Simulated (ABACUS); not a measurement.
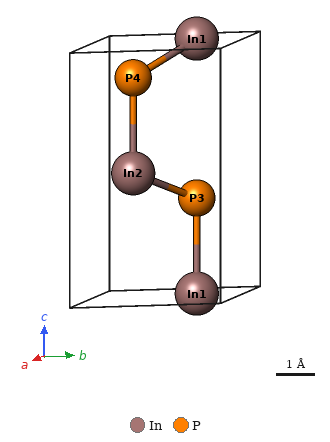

The input geometry (ball-and-stick view of the cell of the calculation, seen slightly off an axis; atoms are numbered from 1 in the order of the input). Near neighbours in the crystal (not all of them lie inside the picture): In has 4 P at 2.55 to 2.56 Å; P has 4 In at 2.55 to 2.56 Å.

Run report: InP, geometry relaxation (part 1 of 2)

The run: geometry relaxation of InP (P6₃mc, 4 atoms in the cell). Method and program: Kohn-Sham DFT of a periodic cell, r2SCAN, SG15 ONCV 1.2 PBE, no spin polarisation (ABACUS 3.10.1).

The structure derives from a Materials Project entry.

**Input**
```
INPUT_PARAMETERS
suffix              InP
calculation         cell-relax
basis_type          pw
pseudo_dir          ./
symmetry            1
dft_functional      MGGA_X_R2SCAN+MGGA_C_R2SCAN
ecutwfc             82
pseudo_rcut         10
nspin               1
nbands              22
ks_solver           dav
smearing_method     fd
smearing_sigma      0.00367493
scf_thr             1e-08
scf_nmax            100
mixing_type         broyden
mixing_beta         0.7
cal_force           1
cal_stress          1
mixing_tau          1
relax_nmax          60
force_thr_ev        0.005
relax_method        cg
out_stru            1
stress_thr          1
kpar                4
```

**File STRU**
```
ATOMIC_SPECIES
In 114.8180 In_ONCV_PBE-1.2.upf
P 30.9738 P_ONCV_PBE-1.2.upf

LATTICE_CONSTANT
1.8897261246

LATTICE_VECTORS
4.1681106533 0.0000000000 0.0000000000
-2.0840553266 3.6096897115 0.0000000000
0.0000000000 0.0000000000 6.8399900700

ATOMIC_POSITIONS
Direct

In
0.0
2
0.3333333333 0.6666666667 0.0001962500 1 1 1
0.6666666667 0.3333333333 0.5001962500 1 1 1

P
0.0
2
0.3333333333 0.6666666667 0.3748047500 1 1 1
0.6666666667 0.3333333333 0.8748047500 1 1 1
```

**File KPT**
```
K_POINTS
0
Gamma
4 4 3 0 0 0
```

Run on 4 threads of AMD EPYC (Zen 5), 16 GiB of memory available, shared host.

Command:
```bash
OMP_NUM_THREADS=1 mpirun -np 4 abacus > log
```

**Log**
```
ABACUS v3.10.1

               Atomic-orbital Based Ab-initio Computation at UStc

 ------------------------------------------------------------------------------------

 READING GENERAL INFORMATION
                           global_out_dir = OUT.InP/
                           global_in_card = INPUT
                               pseudo_dir = ./
                              orbital_dir =
                                    DSIZE = 4
                                    GSIZE = 1

 READING UNITCELL INFORMATION
                                    ntype = 2
                  lattice constant (Bohr) = 1.88973
              lattice constant (Angstrom) = 1

 READING ATOM TYPE 1
                               atom label = In
                      L=0, number of zeta = 1
                      L=1, number of zeta = 1
                      L=2, number of zeta = 1
             number of atom for this type = 2

 READING ATOM TYPE 2
                               atom label = P
                      L=0, number of zeta = 1
                      L=1, number of zeta = 1
                      L=2, number of zeta = 1
             number of atom for this type = 2

                        TOTAL ATOM NUMBER = 4
DIRECT COORDINATES
    atom                   x                   y                   z     mag                  vx                  vy                  vz
taud_In1            0.3333333333        0.6666666667        0.0001962500  0.0000        0.0000000000        0.0000000000        0.0000000000
taud_In2            0.6666666667        0.3333333333        0.5001962500  0.0000        0.0000000000        0.0000000000        0.0000000000
taud_P1            0.3333333333        0.6666666667        0.3748047500  0.0000        0.0000000000        0.0000000000        0.0000000000
taud_P2            0.6666666667        0.3333333333        0.8748047500  0.0000        0.0000000000        0.0000000000        0.0000000000

                          Volume (Bohr^3) = 694.482
                             Volume (A^3) = 102.912

 Lattice vectors: (Cartesian coordinate: in unit of a_0)
             +4.16811                  +0                  +0
             -2.08406            +3.60969                  +0
                   +0                  +0            +6.83999
 Reciprocal vectors: (Cartesian coordinate: in unit of 2 pi/a_0)
            +0.239917           +0.138516                  -0
                   -0           +0.277032                  -0
                   +0                  -0           +0.146199
 The esolver type has been set to : ksdft_pw

                PAO radial cut off (Bohr) = 10

 Read in pseudopotential file is In_ONCV_PBE-1.2.upf
                     pseudopotential type = NC
          exchange-correlation functional = PBE
                 nonlocal core correction = 0
                        valence electrons = 13
                                     lmax = 2
                           number of zeta = 0
                     number of projectors = 6
                           L of projector = 0
                           L of projector = 0
                           L of projector = 1
                           L of projector = 1
                           L of projector = 2
                           L of projector = 2
 XC functional updated to : MGGA_X_R2SCAN+MGGA_C_R2SCAN
          exchange-correlation functional = MGGA_X_R2SCAN+MGGA_C_R2SCAN
                PAO radial cut off (Bohr) = 10

 Read in pseudopotential file is P_ONCV_PBE-1.2.upf
                     pseudopotential type = NC
          exchange-correlation functional = PBE
                 nonlocal core correction = 0
                        valence electrons = 5
                                     lmax = 1
                           number of zeta = 0
                     number of projectors = 4
                           L of projector = 0
                           L of projector = 0
                           L of projector = 1
                           L of projector = 1
 XC functional updated to : MGGA_X_R2SCAN+MGGA_C_R2SCAN
          exchange-correlation functional = MGGA_X_R2SCAN+MGGA_C_R2SCAN
     initial pseudo atomic orbital number = 0

 SETUP THE ELECTRONS NUMBER
            electron number of element In = 13
      total electron number of element In = 26
             electron number of element P = 5
       total electron number of element P = 10
            AUTOSET number of electrons:  = 36
                           occupied bands = 18
                                   NBANDS = 22
                                   NLOCAL = 36

%%%%%%%%%%%%%%%%%%%%%%%%%%%%%%%%%%%%%%%%%%%%%%%%%%%%%%%%%%%%%%%%%%%%%%%%%%%%%%%%%%%%%%%%%%%%%%%%%%%%%%%%%%
 Warning: the number of valence electrons in pseudopotential > 3 for In: [Kr] 4d10 5s2 5p1
 Pseudopotentials with additional electrons can yield (more) accurate outcomes, but may be less efficient.
 If you're confident that your chosen pseudopotential is appropriate, you can safely ignore this warning.
%%%%%%%%%%%%%%%%%%%%%%%%%%%%%%%%%%%%%%%%%%%%%%%%%%%%%%%%%%%%%%%%%%%%%%%%%%%%%%%%%%%%%%%%%%%%%%%%%%%%%%%%%%

 SETUP THE PLANE WAVE BASIS
 energy cutoff for charge/potential (unit:Ry) = 328
            fft grid for charge/potential = [ 45, 45, 75 ]
                        fft grid division = [ 1, 1, 1 ]
        big fft grid for charge/potential = [ 45, 45, 75 ]
                                     nbxx = 151875
                                     nrxx = 151875

 SETUP PLANE WAVES FOR CHARGE/POTENTIAL
                    number of plane waves = 69663
                         number of sticks = 1393

 PARALLEL PW FOR CHARGE/POTENTIAL
     PROC   COLUMNS(POT)             PW
        1           1393          69663
 --------------- sum -------------------
        1           1393          69663
                            number of |g| = 3113
                                  max |g| = 29.6671
                                  min |g| = 0

----------- Double Check Mixing Parameters Begin ------------
mixing_type: broyden
mixing_beta: 0.7
mixing_gg0: 1
mixing_gg0_min: 0.1
mixing_ndim: 8
----------- Double Check Mixing Parameters End ------------

 LATTICE VECTORS: (CARTESIAN COORDINATE: IN UNIT OF A0)
             +4.16811                  +0                  +0
             -2.08406            +3.60969                  +0
                   +0                  +0            +6.83999
                       right hand lattice = 1
                                   NORM_A = 4.16811
                                   NORM_B = 4.16811
                                   NORM_C = 6.83999
                           ALPHA (DEGREE) = 90
                           BETA  (DEGREE) = 90
                           GAMMA (DEGREE) = 120

 The lattice vectors have been changed (STRU_SIMPLE.cif)

(for optimal symmetric configuration:)
                             BRAVAIS TYPE = 4
                     BRAVAIS LATTICE NAME = 04. Hexagonal cell
                                    ibrav = 4
                                    IBRAV = 4
                                  BRAVAIS = HEXAGONAL CELL
                       LATTICE CONSTANT A = 4.16811
                                C/A RATIO = 1.64103
Original cell was already a primitive cell.
                        ROTATION MATRICES = 24
              PURE POINT GROUP OPERATIONS = 6
                   SPACE GROUP OPERATIONS = 12
                                       C2 = 0
                                       C3 = 2
                                       C4 = 0
                                       C6 = 0
                                       S1 = 3
                                       S3 = 0
                                       S4 = 0
                                       S6 = 0
                              POINT GROUP = C_3v
                                       C2 = 1
                                       C3 = 2
                                       C4 = 0
                                       C6 = 2
                                       S1 = 6
                                       S3 = 0
                                       S4 = 0
                                       S6 = 0
               POINT GROUP IN SPACE GROUP = C_6v

 SETUP K-POINTS
                                    nspin = 1
                   Input type of k points = Monkhorst-Pack(Gamma)
                                   nkstot = 48
                       right hand lattice = 1
(for reciprocal lattice: )
                             BRAVAIS TYPE = 4
                     BRAVAIS LATTICE NAME = 04. Hexagonal cell
                                    ibrav = 4
                       right hand lattice = 1
(for k-lattice: )
                             BRAVAIS TYPE = 4
                     BRAVAIS LATTICE NAME = 04. Hexagonal cell
                                    ibrav = 4
                       right hand lattice = 1
                        ROTATION MATRICES = 24
                               nkstot_ibz = 8
K-POINTS REDUCTION ACCORDING TO SYMMETRY
     IBZ    DIRECT_X    DIRECT_Y    DIRECT_Z  WEIGHT  ibz2bz
       1  0.00000000  0.00000000  0.00000000  0.0208       0
       2 -0.25000000  0.25000000  0.00000000  0.1250       1
       3  0.50000000  0.50000000  0.00000000  0.0625       2
       4  0.50000000  0.25000000  0.00000000  0.1250       5
       5  0.00000000  0.00000000  0.33333333  0.0417      16
       6 -0.25000000  0.25000000  0.33333333  0.2500      17
       7  0.50000000  0.50000000  0.33333333  0.1250      18
       8  0.50000000  0.25000000  0.33333333  0.2500      21

                               nkstot now = 8
[... K-POINTS DIRECT COORDINATES: 8 rows ...]

           k-point number in this process = 2
       minimum distributed K point number = 2
[... stars of the k points ...]

[... K-POINTS CARTESIAN COORDINATES: 2 rows ...]

[... K-POINTS DIRECT COORDINATES: 2 rows ...]

 SETUP PLANE WAVES FOR WAVE FUNCTIONS
     energy cutoff for wavefunc (unit:Ry) = 82
              fft grid for wave functions = [ 45, 45, 75 ]
                    number of plane waves = 9429
                         number of sticks = 367

 PARALLEL PW FOR WAVE FUNCTIONS
     PROC   COLUMNS(POT)             PW
        1            367           9429
 --------------- sum -------------------
        1            367           9429

 SETUP NONLOCAL PSEUDOPOTENTIALS IN PLANE WAVE BASIS
 In non-local projectors:
 projector 1 L=0
 projector 2 L=0
 projector 3 L=1
 projector 4 L=1
 projector 5 L=2
 projector 6 L=2
 P non-local projectors:
 projector 1 L=0
 projector 2 L=0
 projector 3 L=1
 projector 4 L=1
      TOTAL NUMBER OF NONLOCAL PROJECTORS = 52

 Init Non-Local PseudoPotential table :
 Init Non-Local-Pseudopotential done.

                                     npwx = 8710

 -------------------------------------------
 STEP OF RELAXATION : 1
 -------------------------------------------
                                 init_chg = atomic

 PW ALGORITHM --------------- ION=   1  ELEC=   1--------------------------------

 Notice: Threshold on eigenvalues was too large.
 hsover_error=0.36 > DRHO=0.278842
 Origin diag ethr = 0.01
 New diag ethr = 0.000774562

 Density error is 0.25692745371
                          Error Threshold = 0.000774561533834
----------------------------------------------------------
     Energy           Rydberg                 eV
----------------------------------------------------------
 E_KohnSham     -233.8725056597      -3181.9986825086
 E_Harris       -235.1788823102      -3199.7728486903
 E_Fermi        0.5077834362         6.9087480823
----------------------------------------------------------

 PW ALGORITHM --------------- ION=   1  ELEC=   2--------------------------------

 Density error is 0.0196520613543
                          Error Threshold = 0.000713687371417
----------------------------------------------------------
     Energy           Rydberg                 eV
----------------------------------------------------------
 E_KohnSham     -234.0250106935      -3184.0736199428
 E_Harris       -232.2611265346      -3160.0747447693
 E_Fermi        0.5491022171         7.4709189366
----------------------------------------------------------

 PW ALGORITHM --------------- ION=   1  ELEC=   3--------------------------------

 Density error is 0.00183787389536
                          Error Threshold = 5.45890593175e-05
----------------------------------------------------------
     Energy           Rydberg                 eV
----------------------------------------------------------
 E_KohnSham     -234.0462290473      -3184.3623104560
 E_Harris       -233.7035508015      -3179.6999337326
 E_Fermi        0.5471665664         7.4445830578
----------------------------------------------------------

 PW ALGORITHM --------------- ION=   1  ELEC=   4--------------------------------

 Density error is 9.45054370565e-05
                          Error Threshold = 5.1052052649e-06
----------------------------------------------------------
     Energy           Rydberg                 eV
----------------------------------------------------------
 E_KohnSham     -234.0470316218      -3184.3732300426
 E_Harris       -234.1313427658      -3185.5203420060
 E_Fermi        0.5534304634         7.5298077484
----------------------------------------------------------

 PW ALGORITHM --------------- ION=   1  ELEC=   5--------------------------------

 Density error is 3.66368267619e-06
                          Error Threshold = 2.62515102935e-07
----------------------------------------------------------
     Energy           Rydberg                 eV
----------------------------------------------------------
 E_KohnSham     -234.0470691851      -3184.3737411181
 E_Harris       -234.0624193825      -3184.5825912674
 E_Fermi        0.5539755067         7.5372234432
----------------------------------------------------------

 PW ALGORITHM --------------- ION=   1  ELEC=   6--------------------------------

 Density error is 9.30291206992e-08
                          Error Threshold = 1.01768963227e-08
```

Hardware: 4 MPI ranks of AMD EPYC 9R45 (Zen 5). The machine was shared with other jobs.
